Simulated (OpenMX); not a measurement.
**GaCuSe$_{2}$: 7 runs along one coordinate**

System: GaCuSe$_{2}$ (I-42d, 8 atoms in the cell).
Method: Kohn-Sham DFT of a periodic cell, LDA, OpenMX 2013 LDA set, no spin polarisation (OpenMX 3.8.5).

The 7 runs differ only in the geometry, by an even scaling of the cell at fixed fractional positions. The structure derives from an entry of the Crystallography Open Database.

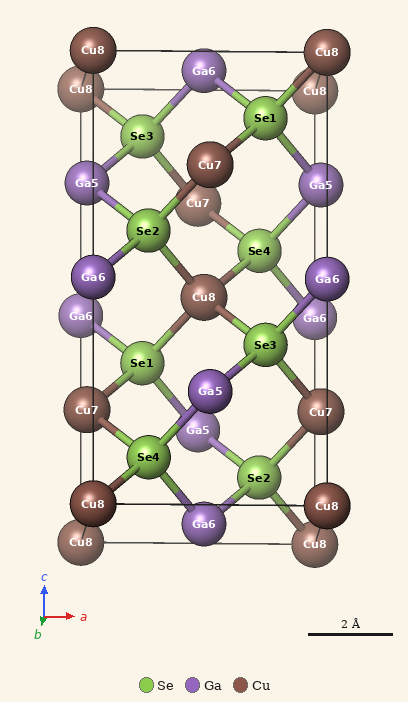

Figure 1. The structure of run 4 (ball-and-stick view of the cell 2 times as large as that of the calculation, set on its symmetry axes, seen at an oblique angle; atoms are numbered from 1 in the order of the input). An atom can appear more than once, as a periodic image.

**Input of run 4**
```
System.CurrrentDirectory             ./
System.Name                          GaCuSe2
DATA.PATH                            ./DFT_DATA13
level.of.stdout                      1
level.of.fileout                     0
Species.Number                       3
<Definition.of.Atomic.Species
  Se  Se7.0-s3p2d2           Se_CA13
  Ga  Ga7.0-s3p2d2           Ga_CA13
  Cu  Cu6.0H-s3p2d2          Cu_CA13H
Definition.of.Atomic.Species>

Atoms.Number                         8
Atoms.SpeciesAndCoordinates.Unit     FRAC
<Atoms.SpeciesAndCoordinates
    1  Se    0.1256200000    0.6250000000    0.0006200000   3.000  3.000
    2  Se    0.8750000000    0.8743800000    0.4993800000   3.000  3.000
    3  Se    0.6243800000    0.1250000000    0.9993800000   3.000  3.000
    4  Se    0.3750000000    0.3756200000    0.5006200000   3.000  3.000
    5  Ga    0.2500000000    0.7500000000    0.5000000000   6.500  6.500
    6  Ga    0.5000000000    0.5000000000    0.0000000000   6.500  6.500
    7  Cu    0.7500000000    0.2500000000    0.5000000000   9.500  9.500
    8  Cu    0.0000000000    0.0000000000    0.0000000000   9.500  9.500
Atoms.SpeciesAndCoordinates>

Atoms.UnitVectors.Unit               Ang
<Atoms.UnitVectors
    -2.8095500000    2.8095500000    5.5130000000
     2.8095500000   -2.8095500000    5.5130000000
     2.8095500000    2.8095500000   -5.5130000000
Atoms.UnitVectors>

scf.XcType                           LDA
scf.SpinPolarization                 off
scf.ElectronicTemperature            580.226
scf.energycutoff                     500.0
scf.maxIter                          100
scf.EigenvalueSolver                 band
scf.Kgrid                            7 7 7
scf.Mixing.Type                      rmm-diisk
scf.Init.Mixing.Weight               0.05
scf.Min.Mixing.Weight                0.001
scf.Max.Mixing.Weight                0.3
scf.Mixing.History                   25
scf.Mixing.StartPulay                8
scf.criterion                        1.0e-8
scf.stress.tensor                    on
MD.Type                              nomd
Band.dispersion                      on
Band.Nkpath                          11
<Band.kpath
   12   0.000000  0.000000  0.000000    0.000000  0.000000  0.500000  G X
    4   0.000000  0.000000  0.500000   -0.129858  0.129858  0.500000  X Y
    6  -0.129858  0.129858  0.500000   -0.314929  0.314929  0.314929  Y S
   11  -0.314929  0.314929  0.314929    0.000000  0.000000  0.000000  S G
    9   0.000000  0.000000  0.000000    0.500000  0.500000 -0.500000  G Z
    6   0.500000  0.500000 -0.500000    0.314929  0.685071 -0.314929  Z S1
    5   0.314929  0.685071 -0.314929    0.000000  0.500000  0.000000  S1 N
    9   0.000000  0.500000  0.000000    0.250000  0.250000  0.250000  N P
    5   0.250000  0.250000  0.250000    0.500000  0.500000 -0.129858  P Y1
    9   0.500000  0.500000 -0.129858    0.500000  0.500000 -0.500000  Y1 Z
    4   0.000000  0.000000  0.500000    0.250000  0.250000  0.250000  X P
Band.kpath>
```

Command:
```bash
openmx GaCuSe2.dat -nt 1 > GaCuSe2.std
```

Run 6 has the same physical settings and fractional positions; its lattice vectors (Å) are:
```
  -2.846522    2.846522    5.585548
   2.846522   -2.846522    5.585548
   2.846522    2.846522   -5.585548
```

**Results, with one run withheld**

```csv
run,volume per atom (Å³),"free energy per atom, from the lowest run given (meV)",gap on the mesh (eV)
1,20.453,8.05,0.58
2,20.888,1.80,0.47
3,21.323,0.00,0.36
4,21.759,2.12,0.25
5,22.194,7.80,0.15
6,22.629,?,?
7,23.064,28.21,0.00
```

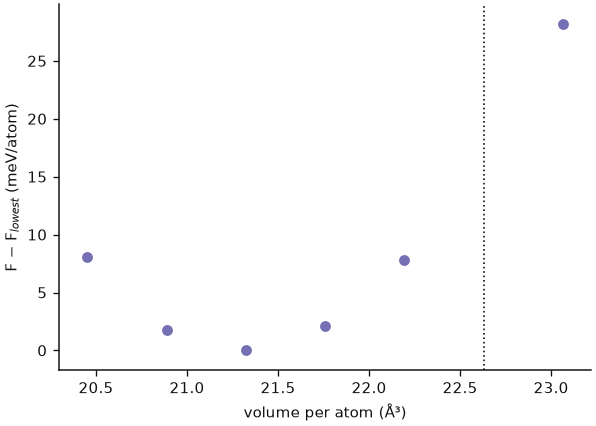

Figure 2. Free energy per atom of the runs given; the dotted line marks run 6.

Fit the runs given and predict run 6.

A cubic polynomial in V^(−2/3) (the Birch–Murnaghan form), fitted to the 6 runs given, misses them by at most 0.01 meV per atom. With x = V^(−2/3) − 0.12899 Å⁻², it reads F = 0.83328 − 1463.2 x + 6.2716e+05 x² + 1.4523e+06 x³ (meV per atom). At run 6 it gives 16.60 meV per atom, and the run itself gives 16.63. The fit has its minimum at 21.297 Å³ per atom, where V d²F/dV² gives 71.6 GPa. Cell shape and fractional positions are held, so this is the stiffness under even scaling; the relaxed bulk modulus wasn't computed. The gap on the mesh lies between 0.00 eV (run 6) and 0.58 eV (run 1); run 6 has 0.00 eV. These are gaps of this functional on this mesh, which can miss the band edges; they aren't the measured gap.

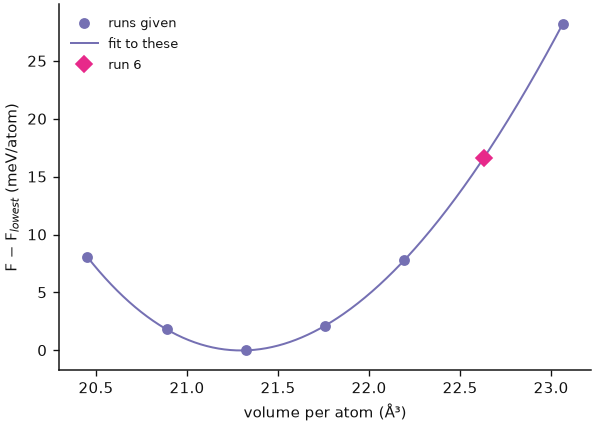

Figure 3. The fit and the withheld run.

**Some lines of the output (run 6)**
```
[...]
  Cell_Volume =   1221.662832469273 (Bohr^3)
        Total energy (Hartree) at MD = 1
   kloop=0
   kloop=1
   kloop=171
```

Notes: Points of doubt noted for this run: few d functions beyond semicore. With a small basis of atomic orbitals these values can differ much from converged plane-wave results.

Wall times with 8 atoms in the input: LDA single point (6 runs), 5.9 to 6.8 min each; LDA band structure, 7.5 min. They ran on one thread of Intel Xeon 6975P-C (Granite Rapids). Each time covers all that its run computed. The hosts were shared with other jobs, which can slow a run.
